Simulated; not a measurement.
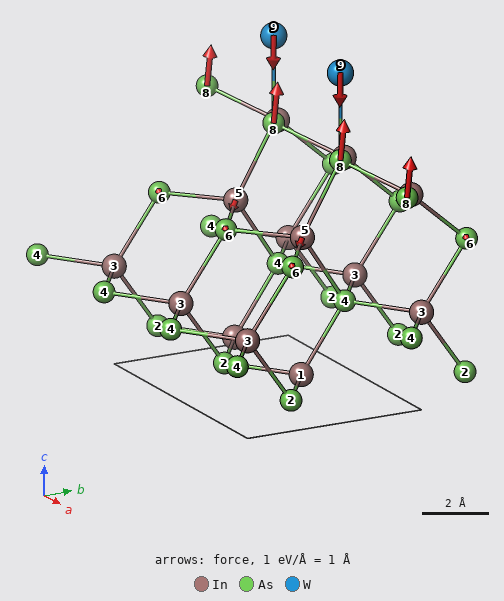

Starting geometry of a slab of composition In$_{4}$As$_{4}$W (cut from the F-43m phase) with the computed forces as red arrows. The picture is a ball-and-stick view of the 2 × 1 repeat of the cell, outlined in the plane, without the vacuum, seen from a free direction.

Case: W put at a top As site. The slab is the (1 1 0) face of InAs with W on it. 4 atoms are held fixed.

Theory: DFT PBEsol, scalar-relativistic, plane waves, PAW. Set-up: plane-wave cutoff 420 eV; k-point mesh 7 × 5 × 1; occupations gaussian; smearing width 0.1 eV; collinear spin; dipole correction; atoms relaxed in a fixed cell; force threshold 0.03 eV/Å; at most 70 steps.

**Is this structure relaxed? If not, where do the atoms go?**

It isn't relaxed: the largest force vector, on an As atom, is 1.33 eV/Å. The final displacements follow the starting forces only in part (cosine between the two patterns 0.51). The energy falls by 2.205 eV per cell of the calculation in 19 accepted moves (20 points after the start). The largest force component left free by the constraints goes from 1.3 to 0.0068 eV/Å. 1 step only repeated the SCF at the same geometry. The W atom moves most: 1.94 Å at 39° to the normal (−c side). Largest moves by element: W 1.94 Å, In 0.99 Å, As 0.84 Å. The lattice vectors keep their values. Among the contacts that change: In–W 4.326 → 2.691 Å, As–In 2.609 → 3.581 Å, As–W 2.820 → 2.266 Å, As–In 2.642 → 2.741 Å. New near contacts form, among them: In–W (4.33 → 2.69 Å). Near contacts open, among them: As–In (2.61 → 3.58 Å). Bond angles that change, for instance: In–As–In 94.9° → 118.6°, In–As–W 149.8° → 129.8°, As–In–As 116.7° → 132.1°. Cost: 28 min on 2 threads of Arm Neoverse V2 (shared host), peak memory 1.6 GiB.

Limits of the set-up: the periodic images lie only 4.3 Å apart, so the values are limited by the cell's size.
